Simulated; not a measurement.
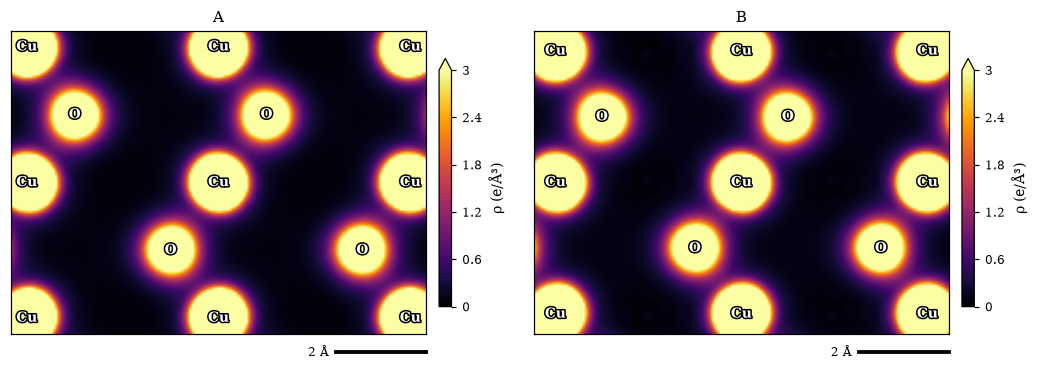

Cu$_{2}$O. The valence electron density of two cells that differ in size, on the (11̄0) plane of each (indices in the axes of the calculation cell), at one length scale and on one colour scale; one has 11.6 and the other 12.8 Å³ an atom.

Level of theory: DFT, r2SCAN, plane waves, PAW.

Core electrons are frozen (PAW), and the valence fields are smoothed inside the atomic spheres.

The larger cell:

```
Cu O
1.0
     4.24608    0.00000    0.00000
     0.00000    4.24608    0.00000
     0.00000    0.00000    4.24608
Cu O
4 2
Direct
  0.25000 0.25000 0.75000
  0.75000 0.25000 0.25000
  0.25000 0.75000 0.25000
  0.75000 0.75000 0.75000
  0.50000 0.50000 0.50000
  0.00000 0.00000 0.00000
```

The smaller cell: a = 4.119 Å, b = 4.119 Å, c = 4.119 Å, α = 90.00°, β = 90.00°, γ = 90.00°.

### Which panel shows the smaller cell, and what does the compression change?

Panel B is the smaller cell, by 9 % in volume. From the larger cell to the smaller, the shortest Cu–O contact goes from 1.84 to 1.78 Å, and the density at its midpoint from 0.83 to 0.96 e/Å³; the pressure goes from 0.0 to 14 GPa; the Kohn–Sham gap goes from 0.79 eV to 1.0 eV.

Cost: of two timed runs behind this (r2SCAN single point; inputs of 6 atoms), the shorter took 4.3 s of wall time and the longer 4.8 s, on 2 threads of AMD EPYC 7R13 (Zen 3). Launch command: `dft run input.yaml --threads 2 --pin off --max-ram 18432MiB --backend cpu --events-out ev --progress --plain --runs-dir out`. The hosts were shared, so the times are rough. The program was a development build.
